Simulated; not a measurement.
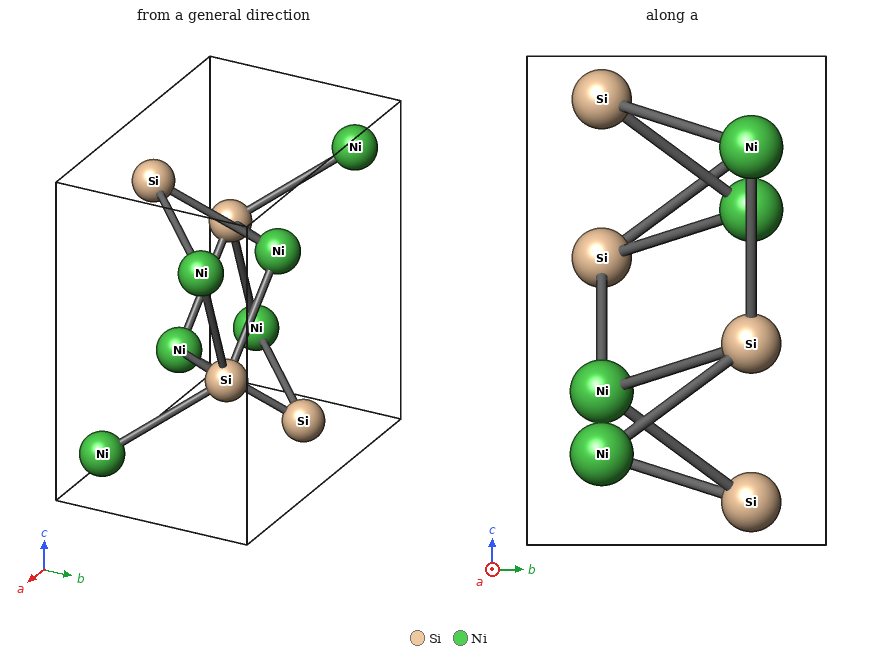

Ball-and-stick model, viewed from a general direction and along the a axis. Atoms at the boundary of the conventional unit cell (the box) are drawn once for each face, edge or corner they touch.

Edges and angles: a = 5.038 Å, b = 3.336 Å, c = 5.452 Å, α = 90.00°, β = 90.00°, γ = 90.00°.

What is the chemical formula?

Answer. SiNi. The cell holds 4 Si, 4 Ni, counting shared atoms by their share.

Identify the space group.

Answer. Pnma (No. 62), with Si on 4c and Ni on 4c.

How do the bonded atoms link up through the crystal?

Answer. The bonds build a three-dimensional framework.

It goes back to a structure based on an entry of the Crystallography Open Database. It was relaxed at fixed volume with DFT PBEsol, scalar-relativistic, plane waves, PAW.

At this level of theory the run's own cell isn't at rest (compressed, at 6 GPa), so its distances can differ from those at equilibrium, the more so the softer the solid.

A run of the PBEsol fixed-volume relaxation behind this (8 atoms in its input) took 82 s (wall time) on 2 threads of Arm Neoverse V1, with a peak memory of 0.68 GiB. The host was shared with other jobs. The program was a development build.
